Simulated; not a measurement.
ScCuO₂ (space group P6_3/mmc, No. 194): the input geometry of an electronic-structure calculation (not necessarily at equilibrium).

```xyz
8
Lattice="3.2472 0.0000 0.0000 -1.6236 2.8122 0.0000 0.0000 0.0000 11.4360" Properties=species:S:1:pos:R:3 pbc="T T T"
Cu    0.0000    1.8748    2.8590
Cu    1.6236    0.9374    8.5770
Sc    0.0000    0.0000    0.0000
Sc    0.0000    0.0000    5.7180
O     0.0000    1.8748    1.0292
O     1.6236    0.9374    6.7472
O     0.0000    1.8748    4.6888
O     1.6236    0.9374   10.4068
```

Describe how the polyhedra about Sc are linked (bonds: O–Sc below 2.4 Å).

Sc: ScO6 octahedron, sharing edges with six neighbours.

They form layers of edge-sharing octahedra parallel to (001). Their corner atoms also have Cu as close neighbours (those links are not drawn).

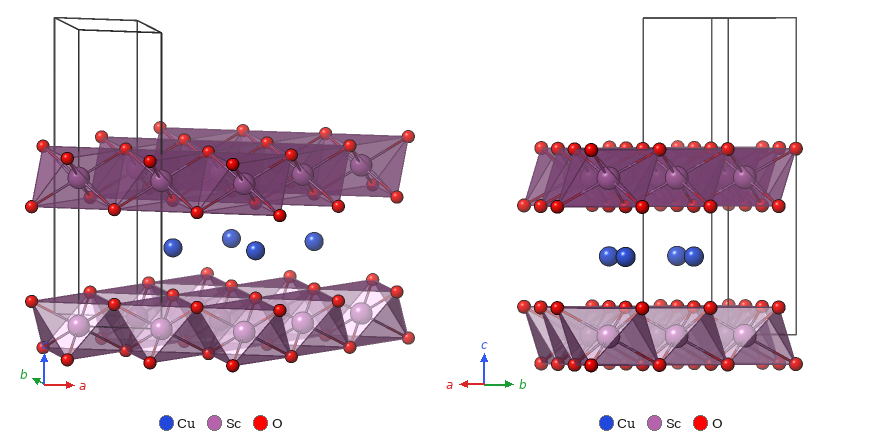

Polyhedra are drawn about Sc (bonds: O–Sc below 2.4 Å); other atoms are plain spheres. Two views of the same piece.

The calculation behind this (8 atoms in its input) took 22 s of wall time on 2 threads (processor not recorded). The program was a development build.
